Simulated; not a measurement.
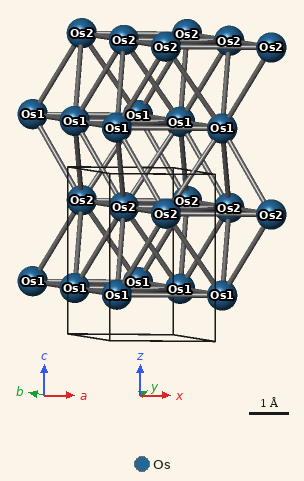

Crystalline Os (P6_3/mmc): Os1 (one in each cell of 2 atoms) is moved over the plane of the Cartesian directions x and z, all else fixed. The picture shows the reference cell. The picture is a ball-and-stick view of the cell of the calculation, repeated 2 × 3 × 2 with one cell outlined, seen nearly along the normal of the scanned plane.

Method: DFT PBEsol, scalar-relativistic, plane waves, PAW. Settings: plane-wave cutoff 420 eV; k-point mesh 18 × 18 × 12; occupations gaussian; smearing width 0.15 eV; no spin polarisation. Energies (free energies at the smearing named) are counted from the cell as listed in its source, which wasn't relaxed.

Input
```yaml
crystal:
  lattice:
    - [2.7340999755, 0.0, 0.0]
    - [-1.3670499878, 2.3678000353, 0.0]
    - [0.0, 0.0, 4.3197]
  atoms:
    - { symbol: Os, position: [0.3333333333, 0.6666666667, 0.25] }
    - { symbol: Os, position: [0.6666666667, 0.3333333333, 0.75] }
basis:
  ecutwfc: 420
kpoints:
  mp_grid: { grid: [18, 18, 12] }
hamiltonian:
  xc: pbesol
scf:
  occupations: { method: gaussian, width: 0.15 }
output:
  forces: true
  stress: true
  eigenvalues: true
```

Command:
```bash
dft run input.yaml --threads 1 --pin off --max-ram 2560MiB --backend cpu --events-out ev --progress --plain --runs-dir out
```

**Give the energy at each point on a grid with rows −0.20, −0.10, 0.00, 0.10, 0.20 and columns −0.20, −0.10, 0.00, 0.10, 0.20 (displacement along x (Å); displacement along z (Å)).**

Rows: displacement along x (Å); columns: displacement along z (Å); values in meV/cell.

|  | −0.20 | −0.10 | 0.00 | 0.10 | 0.20 |
| --- | --- | --- | --- | --- | --- |
| −0.20 | 554 | 279 | 191 | 279 | 554 |
| −0.10 | 406 | 135 | 48 | 135 | 406 |
| 0.00 | 355 | 86 | 0 | 86 | 355 |
| 0.10 | 406 | 135 | 48 | 135 | 406 |
| 0.20 | 554 | 279 | 191 | 279 | 554 |

In pairs of (displacement along x (Å); displacement along z (Å)): the lowest computed point lies at (0.00, 0.00) (0 meV/cell), the highest at (−0.20, −0.20), (−0.20, 0.20), (0.20, 0.20), (0.20, −0.20) (554 meV/cell).  Over the ranges scanned the energy rises more along the second axis, the displacement along z.

As a map, interpolated between the computed points (dots):

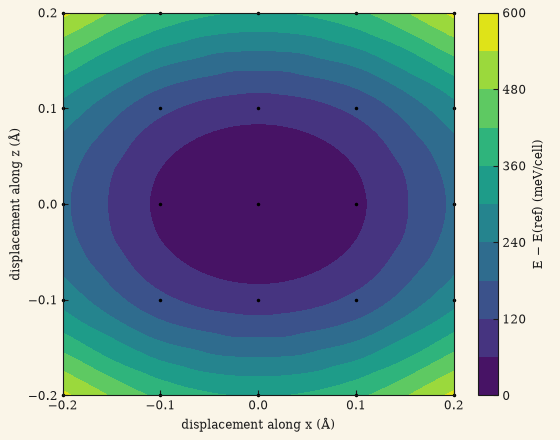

Run times: 9 of the runs behind this (PBEsol single point; inputs of 2 atoms) took 5.9 to 66 s of wall time each (median 27 s), on one thread of Arm Neoverse V1. The hosts were shared, so the times are rough. The program was a development build.
